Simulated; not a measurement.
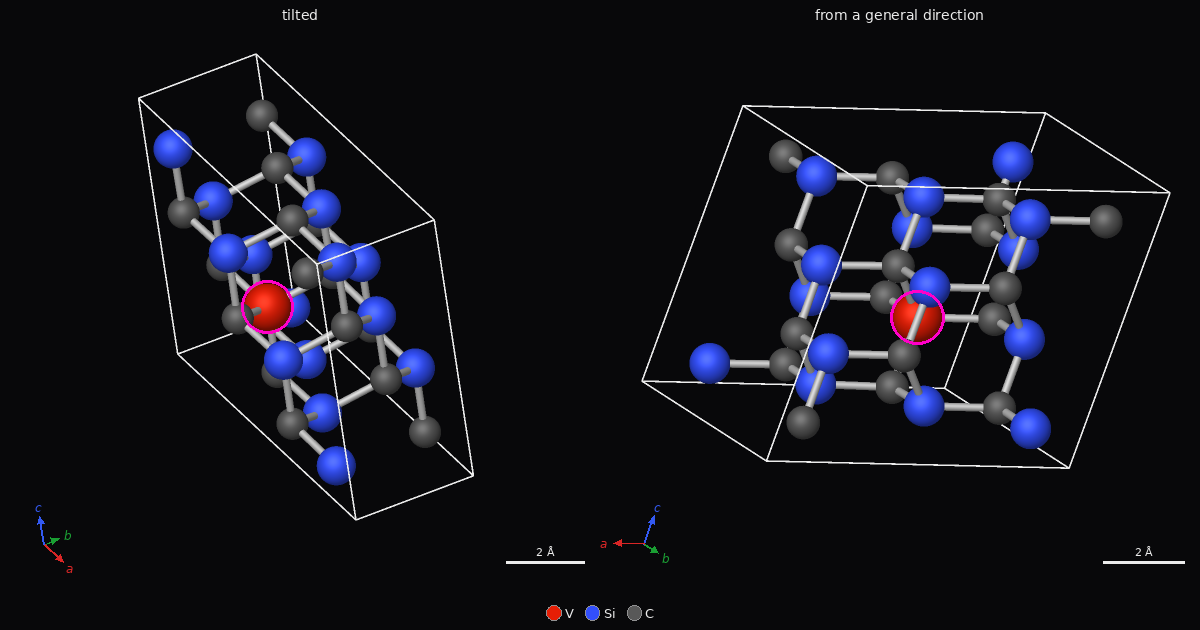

Ball-and-stick drawing of the structure, looking slightly off an axis and from a general direction. Lines trace the edges of the supercell. The host is SiC, in a cell of 32 sites, and the cell carries a charge of +1. A ring marks the defect's site.

Spot the defect.

Vanadium on a silicon site (a substitutional impurity). It is bonded to four C in a tetrahedral arrangement at about 1.9 Å.

Electronic-structure method: DFT PBEsol, scalar-relativistic, plane waves, PAW. Parameters: 420 eV cutoff, the zone sampled with 2×2×2 points, Gaussian smearing of 0.02 eV, collinear spins.

Does the cell have a net magnetic moment?

No net moment.

The atoms were relaxed in the host's cell with DFT PBEsol, scalar-relativistic, plane waves, PAW.

The PBEsol relaxation behind this (32 atoms in its input) needed 27 s on 8 threads of Arm Neoverse N1, with a peak memory of 1 GiB. The machine was shared, and the program was a development build.
